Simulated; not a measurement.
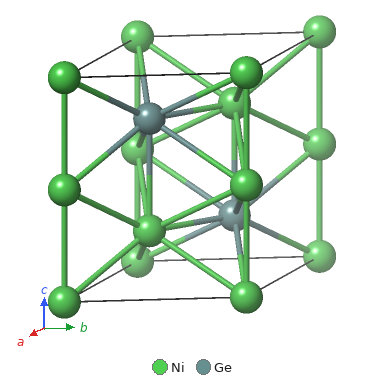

System: Ni₂Ge, space group P6_3/mmc (No. 194). The picture shows the cell.

Structure:
```
CELL_PARAMETERS angstrom
3.97196 0.00000 0.00000
-1.98598 3.43982 0.00000
0.00000 0.00000 5.01406
ATOMIC_POSITIONS crystal
Ni 0.66667 0.33333 0.25000
Ni 0.33333 0.66667 0.75000
Ni 0.00000 0.00000 0.00000
Ni 0.00000 0.00000 0.50000
Ge 0.66667 0.33333 0.75000
Ge 0.33333 0.66667 0.25000
```

Displacement pattern for amplitude 1 (x, y, z for each atom, in the order of the cell):
```
atom      x     y     z
 Ni1  -1.00  0.00  0.00
 Ni2   1.00  0.00  0.00
 Ni3   0.00  0.00  0.00
 Ni4   0.00  0.00  0.00
 Ge5  -0.85  0.00  0.00
 Ge6   0.85  0.00  0.00
```

How it was computed, with an electronic-structure code: a normal mode of the cell frozen into a crystal at growing amplitude, by plane-wave density functional theory with PAW datasets, free energies less that of the undisturbed cell; scalar-relativistic. Level: PBEsol, no spin polarisation.

| setting | value |
| --- | --- |
| wave cutoff | 420 eV |
| k mesh | 12×12×10 |
| occupations | Gaussian |
| smearing width | 0.15 eV |
| k shift | (0, 0, 0) (mesh steps) |
| start | relaxed |

The points at mode amplitude −0.15, −0.05, 0.1 and 0.2 follow from computed ones by symmetry.

Predict the energy change and force along the mode against mode amplitude. The mode amplitude takes the values −0.200, −0.150, −0.100, −0.050, 0.000, 0.050, 0.100, 0.125, 0.150, 0.175, 0.200 Å.

The energy rises on both sides of the starting structure, which is therefore the lowest of these points. The energy change is 1648.4 meV/cell at mode amplitude −0.200 Å and 1648.4 meV/cell at 0.200 Å; the lowest computed point is at mode amplitude 0.000 Å (0.0 meV/cell). The force along the mode falls from 18.4 eV/Å at mode amplitude −0.200 Å to −18.4 eV/Å at 0.200 Å, and changes sign near 0.000 Å. The harmonic force constant k (E = k x²/2 near the start) is 73 eV/Å².

| mode amplitude, largest move (Å) | energy change (meV/cell) | force along the mode (eV/Å) |
| --- | --- | --- |
| −0.200 | 1648.4 | 18.4 |
| −0.150 | 880.6 | 12.5 |
| −0.100 | 376.7 | 7.8 |
| −0.050 | 92.0 | 3.7 |
| 0.000 | 0.0 | 0.0 |
| 0.050 | 92.0 | −3.7 |
| 0.100 | 376.7 | −7.8 |
| 0.125 | 598.9 | −10.0 |
| 0.150 | 880.6 | −12.5 |
| 0.175 | 1228.1 | −15.3 |
| 0.200 | 1648.4 | −18.4 |

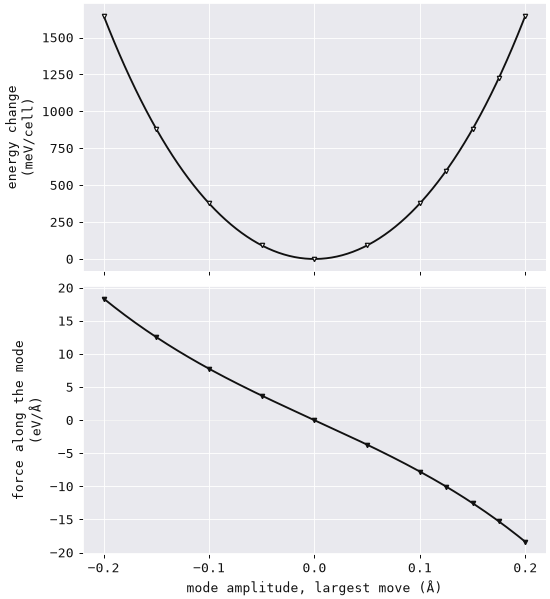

Caveats: no spin polarisation, a magnetic state may lie lower.

Time and hardware: 7 of the runs behind this (PBEsol single point; inputs of 6 atoms) needed 27 to 71 s of wall time each (median 68 s), on 1 to 2 threads of Arm Neoverse V1 or Intel Xeon Platinum 8375C (Ice Lake). Launch command of the longest: `dft run input.yaml --threads 2 --pin off --max-ram 5120MiB --backend cpu --events-out ev --progress --plain --runs-dir out`. The hosts were shared, so the times are rough. The program was a development build.
